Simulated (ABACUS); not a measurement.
## A series of single points on BaGaGeH

System: BaGaGeH (P3m1, 4 atoms in the cell).
Method: Kohn-Sham DFT of a periodic cell, PBE, PseudoDojo NC SR 0.4.1 PBE standard, no spin polarisation (ABACUS 3.10.1).

The 7 runs differ only in the geometry, by an even scaling of the cell at fixed fractional positions. The structure derives from an entry of the Crystallography Open Database.

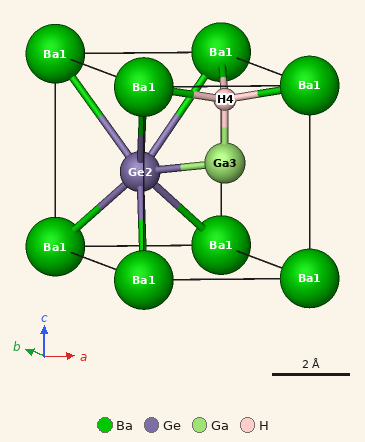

Figure 1. The structure of run 4 (ball-and-stick view of the cell of the calculation, seen at an oblique angle; atoms are numbered from 1 in the order of the input).

### The input of run 4
```
INPUT_PARAMETERS
suffix              BaGaGeH
calculation         scf
basis_type          pw
pseudo_dir          ./
symmetry            1
dft_functional      pbe
ecutwfc             81
pseudo_rcut         10
nspin               1
nbands              23
ks_solver           dav
smearing_method     fd
smearing_sigma      0.00367493
scf_thr             1e-08
scf_nmax            100
mixing_type         broyden
mixing_beta         0.7
cal_force           1
cal_stress          1
kpar                4
```

### File STRU of run 4
```
ATOMIC_SPECIES
Ba 137.3270 Ba.upf
Ge 72.6300 Ge.upf
Ga 69.7230 Ga.upf
H 1.0080 H.upf

LATTICE_CONSTANT
1.8897261246

LATTICE_VECTORS
4.3344000000 0.0000000000 0.0000000000
-2.1672000000 3.7537005102 0.0000000000
0.0000000000 0.0000000000 5.1895000000

ATOMIC_POSITIONS
Direct

Ba
0.0
1
0.0000000000 0.0000000000 0.0000000000 1 1 1

Ge
0.0
1
0.3333333333 0.6666666667 0.4437000000 1 1 1

Ga
0.0
1
0.6666666667 0.3333333333 0.5432000000 1 1 1

H
0.0
1
0.6666666667 0.3333333333 0.8730000000 1 1 1
```

### File KPT of run 4
```
K_POINTS
0
Gamma
7 7 5 0 0 0
```

Command:
```bash
OMP_NUM_THREADS=1 mpirun -np 4 abacus > log
```

Run 2 differs from it as follows:
```diff
-4.3344000000 0.0000000000 0.0000000000
--2.1672000000 3.7537005102 0.0000000000
-0.0000000000 0.0000000000 5.1895000000
+4.2758198460 0.0000000000 0.0000000000
+-2.1379099230 3.7029686087 0.0000000000
+0.0000000000 0.0000000000 5.1193630239
```

### Results, with one run withheld

```csv
run,volume per atom (Å³),"free energy per atom, from the lowest run given (meV)",pressure (GPa),gap on the mesh (eV)
1,19.842,30.46,5.39,0.73
2,20.264,?,?,?
3,20.686,9.21,2.75,0.61
4,21.108,3.45,1.63,0.53
5,21.531,0.47,0.63,0.46
6,21.953,0.00,−0.27,0.40
7,22.375,1.77,−1.07,0.35
```

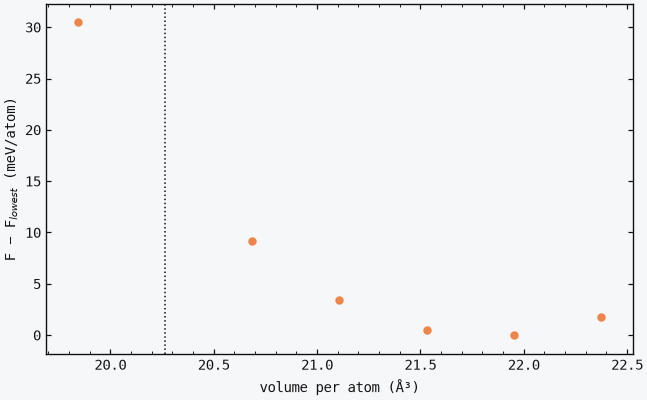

Figure 2. Free energy per atom of the runs given; the dotted line marks run 2.

What should run 2 give?

A cubic polynomial in V^(−2/3) (the Birch–Murnaghan form), fitted to the 6 runs given, misses them by under 0.01 meV per atom. With x = V^(−2/3) − 0.13046 Å⁻², it reads F = 2.3832 + 2067.7 x + 4.3244e+05 x² + 1.1428e+06 x³ (meV per atom). At run 2 it gives 18.09 meV per atom, and the run itself gives 18.10. The slope of the fit gives a pressure −dF/dV of 4.01 GPa there, and the run prints 4.00 GPa. The fit has its minimum at 21.825 Å³ per atom, where V d²F/dV² gives 45.4 GPa. Cell shape and fractional positions are held, so this is the stiffness under even scaling; the relaxed bulk modulus wasn't computed. The gap on the mesh goes, without turning, from 0.73 eV in run 1 to 0.35 eV in run 7; run 2 has 0.70 eV. These are gaps of this functional on this mesh, which can miss the band edges; they aren't the measured gap.

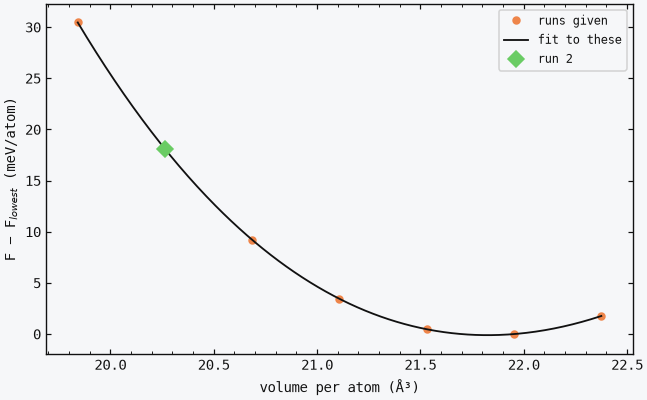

Figure 3. The fit and the withheld run.

### Some lines of the output (run 2)
```
[...]
                          Volume (Bohr^3) = 546.993
                             Volume (A^3) = 81.0559
 E_Fermi        0.7301182872         9.9337689193
 E_Fermi        0.7296821336         9.9278347460
 E_Fermi        0.7334096643         9.9785504026
 E_Fermi        0.7340440467         9.9871816183
 E_Fermi        0.7342915417         9.9905489601
 E_Fermi        0.7343624922         9.9915142911
 E_KS(sigma->0) -389.0760856995      -5293.6517210490
 E_Fermi        0.7343953909         9.9919619018
 final etot is -5293.6517406 eV
 EFERMI = 9.9919619018 eV
 TOTAL-PRESSURE: 39.984966 KBAR
 !FINAL_ETOT_IS -5293.6517406048769772 eV
```

Run times: 7 timed runs behind this (PBE equation of state; inputs of 4 atoms) took 17 to 18 s of wall time each (median 17 s), on 4 MPI ranks of AMD EPYC 7R43 (Zen 3). The hosts were shared, so the times are rough.
